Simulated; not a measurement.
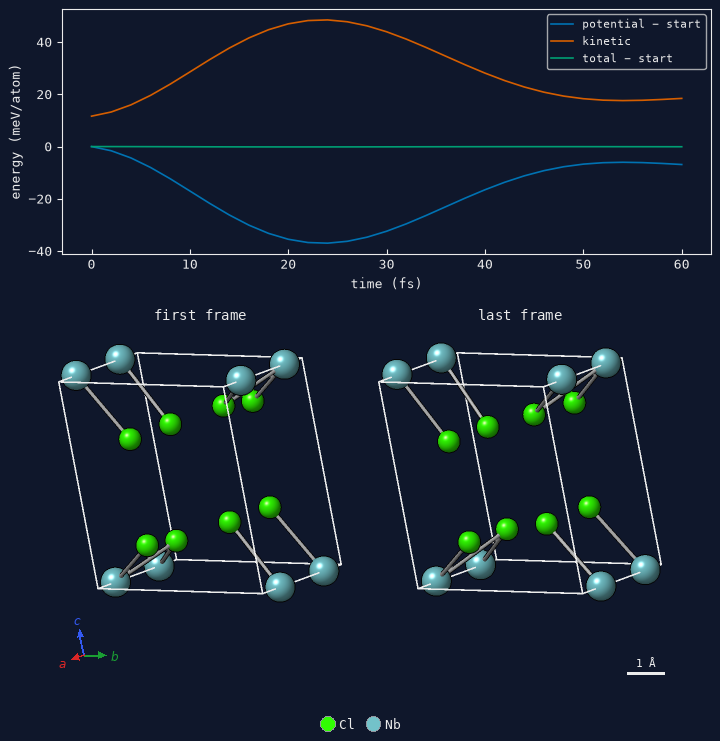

First-principles dynamics of a 10-atom cell of NbCl₄ (set up in C2/m), 60 fs long. A ball-and-stick model of the reduced simulation cell, seen slightly off an axis. Bonds to atoms that aren't drawn are left out. Lengths and directions refer to the drawn axes.

Level of theory: DFT, PAW plane waves, PBE. Set-up: plane-wave cutoff 420 eV; k-point mesh 3 × 3 × 3; Gaussian smearing 0.1 eV; constant energy (NVE); velocities drawn for 100 K; time step 2 fs.

Input file:
```yaml
crystal:
  lattice:
    - [0.0, 6.782227, -3.9e-07]
    - [3.898274, -3.39111325, 4.39708619]
    - [4.193082, 3.39111325, -4.39708619]
  atoms:
    - { symbol: Cl, position: [0.66734, 0.19182, 0.85714] }
    - { symbol: Cl, position: [0.33266, 0.80818, 0.14286] }
    - { symbol: Cl, position: [0.26673, 0.7441, 0.69806] }
    - { symbol: Cl, position: [0.22069, 0.2559, 0.30194] }
    - { symbol: Cl, position: [0.73327, 0.2559, 0.30194] }
    - { symbol: Cl, position: [0.77931, 0.7441, 0.69806] }
    - { symbol: Cl, position: [0.2132, 0.24133, 0.81493] }
    - { symbol: Cl, position: [0.7868, 0.75867, 0.18507] }
    - { symbol: Nb, position: [0.22198, 0.0, 0.0] }
    - { symbol: Nb, position: [0.77802, 0.0, 0.0] }
kpoints:
  mp_grid: { grid: [3, 3, 3] }
magnetization:
  spin_polarized: false
scf:
  occupations: { method: gaussian, width: 0.1 }
hamiltonian:
  pseudopotentials: { kind: paw }
  xc: pbe
basis:
  ecutwfc: 420
md:
  timestep: 2.0
  n_steps: 30
  ensemble: nve
  temperature: 100.0
  initial_velocities: maxwell_boltzmann
  seed: 156700
```

Command:
```bash
dft run input.yaml --threads 2 --pin off --max-ram 2560MiB --backend cpu --events-out ev --progress --plain --runs-dir out
```

Q: Is this trajectory numerically sound?

A: The total energy stays between −0.14 and 0 meV per atom of its start. A straight-line fit has a slope that amounts to +0.019 meV per atom over 60 fs (under 0.1 % of the mean kinetic energy), and the ripple about it is 0.3 % of the kinetic energy's fluctuation. With a drift under 2 % and a ripple under 7 %, the integration is accurate. Over the second half the temperature averages 222 K (spread ±77 K). It is well above the start because potential energy is released as heat. The potential energy still changes at the end, so equilibrium isn't shown. The potential energy in the second half lies on average 14.2 meV per atom below the first frame.

The run behind this (10 atoms in its input) took 73 s of wall time on 2 threads (processor not recorded). The program was a development build.
